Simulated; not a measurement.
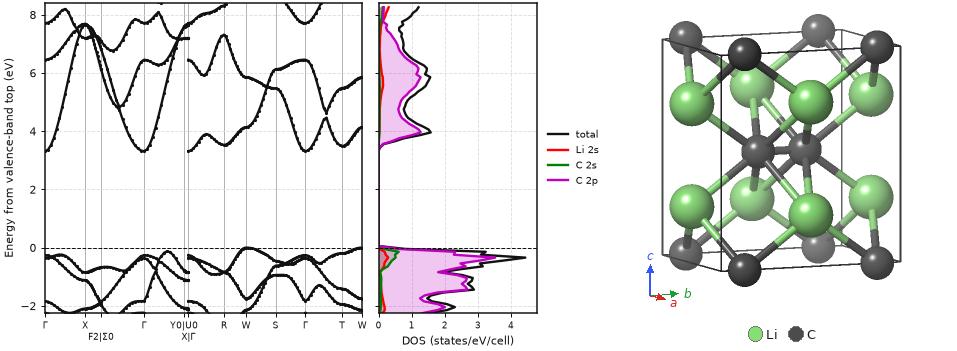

Describe the figure.

Band structure and density of states of LiC, space group Immm (No. 71), 4 atoms in the cell, beside the structure. Method: DFT PBE, scalar-relativistic, plane waves, PAW, no spin polarisation, 8×8×8 k mesh, 420 eV cutoff, Gaussian smearing of 0.02 eV. Energies are counted from the top of the valence band. The partial curves are projected on Löwdin-orthogonalised atomic shells.

A wide-gap semiconductor or insulator. The gap along this path is 3.31 eV and indirect, from the valence-band top at W to the conduction-band bottom at Γ; the smallest direct gap is 3.57 eV, at Γ. The top valence level at W is a single band, not degenerate (spin aside). The top valence band spans 0.9 eV and the lowest conduction band 4.0 eV. The direct gaps are 4.36 eV at R, 3.57 eV at Γ and 8.05 eV at X.

The PBE single point behind this (4 atoms in its input) took 2.3 min on one thread of Intel Xeon at 2.5 GHz (Skylake/Cascade Lake), with a peak memory of 0.41 GiB. The host was shared with other jobs. The program was a development build.
